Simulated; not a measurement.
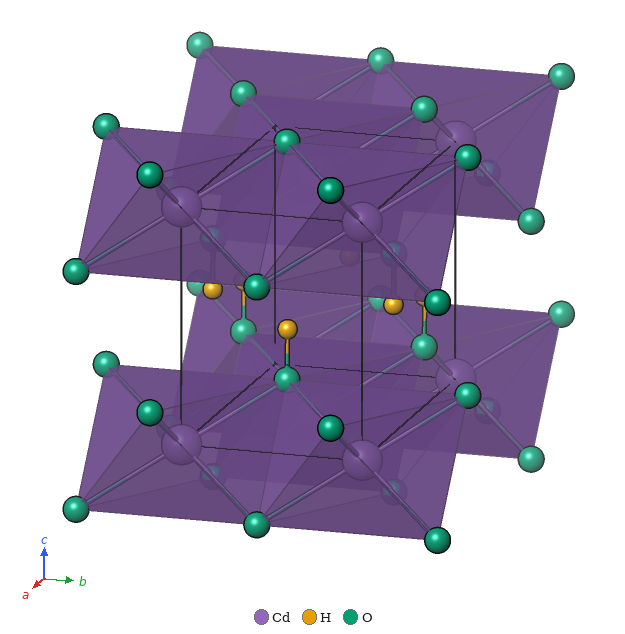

The image is a polyhedral drawing of a crystal, viewed slightly off an axis. The frame is the conventional unit cell; atoms at its boundary are shown with their periodic copies. Some neighbours outside the box are added.

CdH$_{2}$O$_{2}$, space group C2/m (No. 12), a = 5.762 Å, b = 3.502 Å, c = 4.569 Å, α = 90.00°, β = 90.00°, γ = 90.00°. Origin of the cell: a structure listed in the Materials Project. The cell was then strained or its atoms displaced on purpose. It was run through an electronic-structure code as a DFT input.

This one geometry was computed with an electronic-structure code (DFT, plane waves, PAW) at three levels of theory: r2SCAN, HSE06 and PBE.

> Which level gives the highest pressure at this volume, and what does that say about its equilibrium volume?

Highest: PBE (9.7 GPa), which points to the largest equilibrium volume. Lowest, with the smallest volume: r2SCAN (5.2 GPa) and HSE06 (5.4 GPa). Levels within 0.5 GPa of each other can't be told apart.

> How does the band gap change with the level of theory?

PBE: a gap of 1.85 eV, indirect; r2SCAN: a gap of 2.39 eV, indirect; HSE06: a gap of 3.52 eV, indirect.

> Collect the results in a table.

| level | cutoff (eV) | k-mesh of the run's cell | gap (eV) | pressure (GPa) |
| --- | --- | --- | --- | --- |
| r2SCAN | 500 | 12×12×6 | 2.39 | 5.2 |
| HSE06 | 420 | 6×6×4 | 3.52 | 5.4 |
| PBE | 420 | 12×12×6 | 1.85 | 9.7 |

Gaps are taken on the k-mesh or band path of each run.

Wall-clock times with 5 atoms in the input: PBE single point, 3.7 s; r2SCAN single point, 8.6 s; HSE06 single point, 33 s. They ran on 4 threads of Arm Neoverse V1. Launch command: `dft run input.yaml --threads 4 --pin off --max-ram 4608MiB --backend cpu --events-out ev --progress --plain --runs-dir out`. The times give a sense of scale, and aren't a controlled comparison. The hosts were shared, so the times are rough. The program was a development build.
